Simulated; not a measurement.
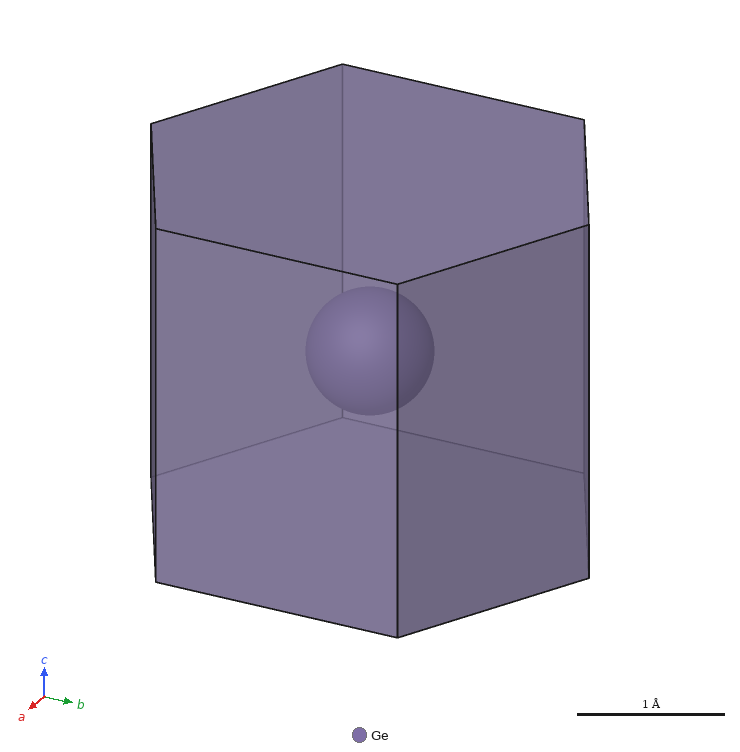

The polyhedron is the computed Voronoi (Dirichlet) cell of the central atom: each face lies in the plane that bisects the line to a neighbour. Central atom: Ge (2b) in Ge; faces take the colour of the neighbour behind them. The structure is the input geometry of an electronic-structure calculation and need not be at equilibrium.

Ge, space group Cmmm (No. 65), a = 2.794 Å, b = 5.201 Å, c = 2.698 Å, α = 90.00°, β = 90.00°, γ = 90.00°

| site | Wyckoff | x | y | z |
| --- | --- | --- | --- | --- |
| Ge | 2b | 0.5000 | 0.0000 | 0.0000 |

Which neighbours share a face with the central atom?

8 Ge (100 % of the solid angle).

Give the Voronoi index ⟨n3,n4,n5,n6,…⟩ (numbers of faces with 3, 4, 5, 6 … edges).

8 faces, index ⟨0,6,0,2⟩: topologically a hexagonal prism.

What is the volume of this Voronoi cell?

19.6 Å³, equal to the mean volume per atom.

Timing: a run of the r2SCAN single point behind this took 40 s (wall time) on one thread of Intel Xeon Platinum 8259CL (Skylake/Cascade Lake), with a peak memory of 0.75 GiB. The host was shared, and the program was a development build.
